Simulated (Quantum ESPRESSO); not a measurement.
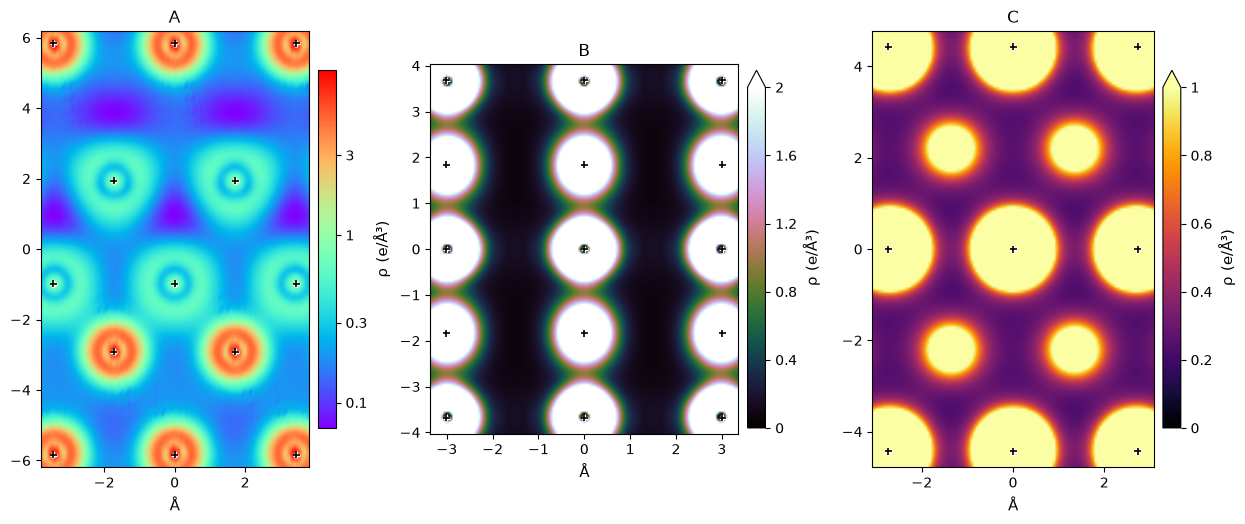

The valence electron density of 3 systems, each on a plane through atoms (crosses mark nuclei in the plane).

Level of theory: Kohn-Sham DFT of a periodic cell, PBE, SSSP 1.3 efficiency PBE in Quantum ESPRESSO.

System 1: TiO, the (100) plane of the conventional cell. Space group P4/mmm; a generated structure, not necessarily the stable one.

```
Ti O
1.0
     3.00939    0.00000    0.00000
     0.00000    3.00939    0.00000
     0.00000    0.00000    3.68042
Ti O
1 1
Direct
  0.00000 0.00000 0.00000
  0.00000 0.00000 0.50000
```

System 2: NbAs, the (010) plane of the conventional cell. Space group I4₁md; computed pressure about 4 GPa in this cell.

```
Nb As
1.0
     3.45170    0.00000    0.00000
     0.00000    3.45170    0.00000
     0.00000    0.00000   11.68000
Nb As
4 4
Direct
  0.50000 0.00000 0.25000
  0.00000 0.50000 0.75000
  0.00000 0.00000 0.50000
  0.50000 0.50000 0.00000
  0.00000 0.50000 0.16600
  0.50000 0.00000 0.66600
  0.00000 0.00000 0.91600
  0.50000 0.50000 0.41600
```

System 3: Rh, the (100) plane of the conventional cell. Space group P6₃/mmc; a structure from a database of computed crystals, not necessarily the ambient phase; computed pressure about −4 GPa in this cell.

```
Rh
1.0
     2.73098    0.00000    0.00000
    -1.36549    2.36510    0.00000
     0.00000    0.00000    4.42849
Rh
2
Direct
  0.33333 0.66667 0.25000
  0.66667 0.33333 0.75000
```

**Match each panel to its system.**

Panel A is system 2, NbAs: the plane holds Nb and As. Nb–As (2.60 Å): ρ at the midpoint is about 0.41 e/Å³. Panel B is system 1, TiO: the plane holds Ti and O. Ti–O (1.84 Å): ρ at the midpoint is about 0.97 e/Å³. Panel C is system 3, Rh: the plane holds Rh. Rh–Rh (2.73 Å): ρ is about 0.34 e/Å³ halfway.

Run times: 3 timed runs behind this (PBE single point; inputs of 2 to 4 atoms) took 11 s to 1.8 min of wall time each, on 1 to 2 threads or MPI ranks of Arm Neoverse V1 or Intel Xeon 6975P-C (Granite Rapids). The hosts were shared with other jobs, which can slow a run. The version of Quantum ESPRESSO was 7.5.
